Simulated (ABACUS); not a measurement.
## Electronic-structure run, with input and output: Li (part 2 of 2)

The same run, continued: Li (Im-3m, 1 atom in the cell); Kohn-Sham DFT of a periodic cell, WC, unnamed-code NC PBE, no spin polarisation (ABACUS 3.10.1); cutoff 1034.03 eV, 9×9×9 k-mesh, fermi-dirac of 0.05 eV. The structure derives from an entry of the Crystallography Open Database.

Geometry of the input (Å; fractional positions):
```
-1.7547  1.7547  1.7547
1.7547  -1.7547  1.7547
1.7547  1.7547  -1.7547
Li 0.0000  0.0000  0.0000
```

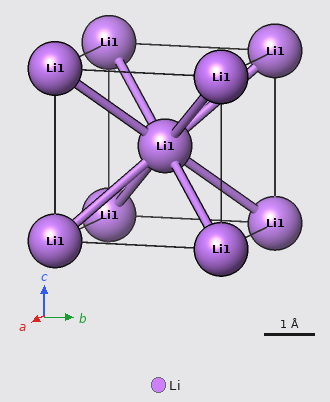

Figure 1. The structure (ball-and-stick view of the cell 2 times as large as that of the calculation, set on its symmetry axes, seen slightly off an axis; atoms are numbered from 1 in the order of the input).

## What the program printed, continued
```
----------------------------------------------------------
     Energy           Rydberg                 eV
----------------------------------------------------------
 E_KohnSham     -14.4134309234       -196.1047882872
 E_Harris       -14.5547658315       -198.0277483642
 E_Fermi        0.0602088536         0.8191834789
----------------------------------------------------------

 PW ALGORITHM --------------- ION=   1  ELEC=   2--------------------------------

 Density error is 0.000254959431311
                          Error Threshold = 0.000102544069292
----------------------------------------------------------
     Energy           Rydberg                 eV
----------------------------------------------------------
 E_KohnSham     -14.4134196731       -196.1046352199
 E_Harris       -14.4535697530       -196.6509050816
 E_Fermi        0.0570841042         0.7766690828
----------------------------------------------------------

 PW ALGORITHM --------------- ION=   1  ELEC=   3--------------------------------

 Density error is 6.60077612254e-06
                          Error Threshold = 8.49864771036e-06
----------------------------------------------------------
     Energy           Rydberg                 eV
----------------------------------------------------------
 E_KohnSham     -14.4134425834       -196.1049469307
 E_Harris       -14.4158866510       -196.1382001761
 E_Fermi        0.0556699550         0.7574285954
----------------------------------------------------------

 PW ALGORITHM --------------- ION=   1  ELEC=   4--------------------------------

 Density error is 7.91666114727e-08
                          Error Threshold = 2.20025870751e-07
----------------------------------------------------------
     Energy           Rydberg                 eV
----------------------------------------------------------
 E_KohnSham     -14.4134429148       -196.1049514384
 E_Harris       -14.4137160152       -196.1086671610
 E_Fermi        0.0554390588         0.7542870912
----------------------------------------------------------

 PW ALGORITHM --------------- ION=   1  ELEC=   5--------------------------------

 Density error is 3.98725602812e-10
                          Error Threshold = 2.63888704909e-09
----------------------------------------------------------
     Energy           Rydberg                 eV
----------------------------------------------------------
 E_KohnSham     -14.4134429323       -196.1049516766
 E_KS(sigma->0) -14.4132550999       -196.1023960867
 E_Harris       -14.4134460016       -196.1049934377
 E_band         -6.7384246760        -91.6809711379
 E_one_elec     -9.8679579165        -134.2604552882
 E_Hartree      3.7010137488         50.3548753603
 E_xc           -3.3071909312        -44.9966410377
 E_Ewald        -4.9389321688        -67.1976195312
 E_entropy(-TS) -0.0003756647        -0.0051111798
 E_descf        0.0000000000         0.0000000000
 E_exx          0.0000000000         0.0000000000
 E_Fermi        0.0554501665         0.7544382194
----------------------------------------------------------

 charge density convergence is achieved
 final etot is -196.10495168 eV
 EFERMI = 0.75443821936 eV

 STATE ENERGY(eV) AND OCCUPATIONS    NSPIN == 1
 1/9 kpoint (Cartesian) = 0.0000 0.0000 0.0000 (1601 pws)
       1       -45.5616     0.00274348
       2       -2.72365     0.00274348
       3        14.9064        0.00000
       4        14.9064        0.00000
       5        14.9064        0.00000
       6        19.3493        0.00000
       7        19.3493        0.00000
       8        19.3493        0.00000
       9        20.2874        0.00000
      10        20.2874        0.00000
      11        20.6020        0.00000
      12        20.6020        0.00000

 2/9 kpoint (Cartesian) = 0.031662 -0.031662 0.0000 (1615 pws)
       1       -45.5598      0.0329218
       2       -2.49407      0.0329218
       3        13.3352        0.00000
       4        13.9344        0.00000
       5        14.5113        0.00000
       6        17.4393        0.00000
       7        17.4916        0.00000
       8        19.2605        0.00000
       9        20.3845        0.00000
      10        20.9081        0.00000
      11        22.9058        0.00000
      12        23.0623        0.00000

 3/9 kpoint (Cartesian) = 0.063324 -0.063324 0.0000 (1613 pws)
       1       -45.5553      0.0329218
       2       -1.80540      0.0329218
       3        9.96935    3.00426e-82
       4        12.4876        0.00000
       5        13.5944        0.00000
       6        15.7169        0.00000
       7        16.8334        0.00000
       8        19.4643        0.00000
       9        22.0672        0.00000
      10        24.1107        0.00000
      11        26.2508        0.00000
      12        26.6449        0.00000

 4/9 kpoint (Cartesian) = 0.094986 -0.094986 0.0000 (1627 pws)
       1       -45.5502      0.0329218
       2      -0.675209      0.0329218
       3        6.74896    2.81644e-54
       4        11.4131        0.00000
       5        12.7367        0.00000
       6        14.5212        0.00000
       7        16.8935        0.00000
       8        20.5983        0.00000
       9        24.0769        0.00000
      10        27.1197        0.00000
      11        28.0910        0.00000
      12        29.0663        0.00000

 5/9 kpoint (Cartesian) = 0.12665 -0.12665 0.0000 (1635 pws)
       1       -45.5469      0.0329218
       2       0.697592      0.0249256
       3        4.29244    6.12063e-33
       4        10.8594        0.00000
       5        12.2592        0.00000
       6        13.9219        0.00000
       7        17.1032        0.00000
       8        22.1377        0.00000
       9        24.6843        0.00000
      10        26.3319        0.00000
      11        27.7447        0.00000
      12        32.5895        0.00000

 6/9 kpoint (Cartesian) = 0.063324 -0.031662 -0.031662 (1620 pws)
       1       -45.5567      0.0658436
       2       -2.03425      0.0658436
       3        11.6021        0.00000
       4        11.9459        0.00000
       5        13.3777        0.00000
       6        16.9331        0.00000
       7        17.2128        0.00000
       8        19.3647        0.00000
       9        21.3489        0.00000
      10        23.3095        0.00000
      11        23.4718        0.00000
      12        27.3515        0.00000

[... levels at 3 further k points ...]

------------------------------------------------------------------------------------------
 TOTAL-FORCE (eV/Angstrom)
------------------------------------------------------------------------------------------
                       Li1         0.0000000000         0.0000000000         0.0000000000
------------------------------------------------------------------------------------------

----------------------------------------------------------------
 TOTAL-STRESS (KBAR)
----------------------------------------------------------------
        -6.1807829076        -0.0000000000        -0.0000000000
        -0.0000000000        -6.1807829076         0.0000000000
         0.0000000000         0.0000000000        -6.1807829076
----------------------------------------------------------------
 TOTAL-PRESSURE: -6.180783 KBAR

 --------------------------------------------
 !FINAL_ETOT_IS -196.1049516766204306 eV
 --------------------------------------------
```

## Standard output
```
ABACUS v3.10.1

               Atomic-orbital Based Ab-initio Computation at UStc

 dft_functional readin is: wc
 dft_functional in pseudopot file is: PBE
 Please make sure this is what you need

%%%%%%%%%%%%%%%%%%%%%%%%%%%%%%%%%%%%%%%%%%%%%%%%%%%%%%%%%%%%%%%%%%%%%%%%%%%%%%%%%%%%%%%%%%%%%%%%%%%%%%%%%
 Warning: the number of valence electrons in pseudopotential > 1 for Li: [He] 2s1
 Pseudopotentials with additional electrons can yield (more) accurate outcomes, but may be less efficient.
 If you're confident that your chosen pseudopotential is appropriate, you can safely ignore this warning.
%%%%%%%%%%%%%%%%%%%%%%%%%%%%%%%%%%%%%%%%%%%%%%%%%%%%%%%%%%%%%%%%%%%%%%%%%%%%%%%%%%%%%%%%%%%%%%%%%%%%%%%%%

 UNIFORM GRID DIM        : 32 * 32 * 32
 UNIFORM GRID DIM(BIG)   : 32 * 32 * 32
 ---------------------------------------------------------
 Self-consistent calculations for electrons
 ---------------------------------------------------------
 SPIN    KPOINTS         PROCESSORS  THREADS
 1       35              4           4
 ---------------------------------------------------------
 Use plane wave basis
 ---------------------------------------------------------
 ELEMENT NATOM       XC
 Li      1
 ---------------------------------------------------------
 Initial plane wave basis and FFT box
 ---------------------------------------------------------
 -------------------------------------------
 SELF-CONSISTENT :
 -------------------------------------------
 START CHARGE      : atomic
 ITER       ETOT/eV          EDIFF/eV         DRHO
 DA1     -1.96104788e+02   0.00000000e+00   3.0763e-03
 DA2     -1.96104635e+02   1.53067278e-04   2.5496e-04
 DA3     -1.96104947e+02  -3.11710737e-04   6.6008e-06
 DA4     -1.96104951e+02  -4.50777404e-06   7.9167e-08
 DA5     -1.96104952e+02  -2.38171540e-07   3.9873e-10
----------------------------------------------------------------
 TOTAL-STRESS (KBAR)
----------------------------------------------------------------
        -6.1807829076        -0.0000000000        -0.0000000000
        -0.0000000000        -6.1807829076         0.0000000000
         0.0000000000         0.0000000000        -6.1807829076
----------------------------------------------------------------
 TOTAL-PRESSURE: -6.180783 KBAR
```

## Results in brief

```tsv
quantity	value
outcome	converged
space group (tolerance 0.01 Å)	Im-3m (229)
electrons treated	3
free energy	−196.1050 eV
Fermi energy of the self-consistent step	0.754 eV
gap on the k-point mesh	none (metallic)
pressure	−0.62 GPa
largest force (length of the vector)	under 0.001 eV/Å
hardware	4 threads of Intel Xeon @ 2.50GHz (Skylake/Cascade Lake), 64 GiB of memory available, shared host
```
